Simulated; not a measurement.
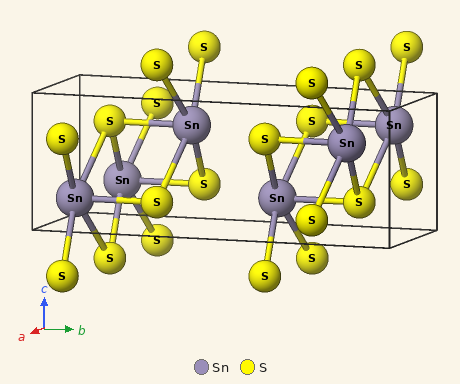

Ball-and-stick drawing of the structure, looking from a general direction. The wireframe shows the conventional unit cell. Some atoms of the next cells are drawn as well.

The cell is given by a = 4.15 Å, b = 11.48 Å, c = 4.18 Å, α = 90.00°, β = 90.00°, γ = 90.00°.

The composition is SnS.

**Lattice type?**

Base-centred orthorhombic.

**Which of the 230 space groups is it?**

Cmcm (No. 63), with Sn on 4c and S on 4c.

**How many neighbours does Sn have, and of what kind?**

Five S in a distorted square pyramidal arrangement at about 2.6 to 3.0 Å.

**What extended units do the bonds make?**

The contacts within bonding distance build SnS layers parallel to (010).

The initial geometry was a measured structure from the Crystallography Open Database. Earlier steps of the study may have refined or changed the cell and positions. The program was used for an electronic-structure calculation on it.

At this level of theory the cell isn't at rest (stretched, at -4 GPa), so its distances can differ from those at equilibrium, the more so the softer the solid.

A run of the PBEsol single point behind this (4 atoms in its input) took 2.1 s of wall time on 4 threads of Intel Xeon Platinum 8488C (Sapphire Rapids). Launch command: `dft run input.yaml --threads 4 --pin off --max-ram 5120MiB --backend cpu --events-out ev --progress --plain --runs-dir out`. The host was shared, so the time is rough. The program was a development build.
